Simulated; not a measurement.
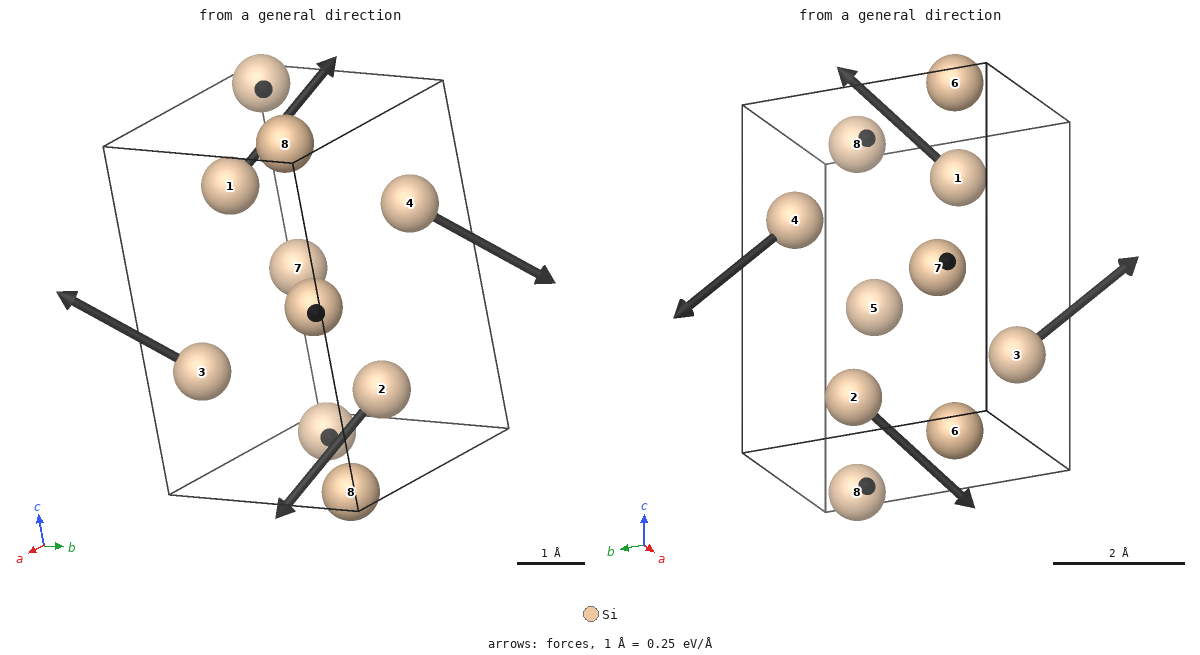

Spheres-only model, viewed from two general directions. Thin lines show the simulation cell, with boundary atoms drawn in all their periodic places. The arrows are the computed forces on the atoms.

System: Si. Method used: DFT r2SCAN, scalar-relativistic, plane waves, PAW. It ran with plane waves up to 500 eV, an 8×8×8 mesh of k-points, Gaussian smearing of 0.1 eV, no spin polarisation.

Q: Judging by the arrows, is the geometry relaxed?

A: No. The atoms still feel forces of up to about 0.53 eV/Å, far above a usual threshold of 0.01 to 0.03 eV/Å.

Q: Which atom is furthest from force balance?

A: Si1, Si2, Si3 and Si4, about 0.53 eV/Å.

The structure comes from a structure listed in the Materials Project. The cell was then strained or its atoms displaced on purpose. An electronic-structure calculation with the program was run on it.

Time and hardware: the r2SCAN single point behind this (8 atoms in its input) took 79 s of wall time on one thread (processor not recorded). Command: `dft run input.yaml --threads 1 --pin off --max-ram 2560MiB --backend cpu --events-out ev --progress --plain --runs-dir out`. The program was a development build.
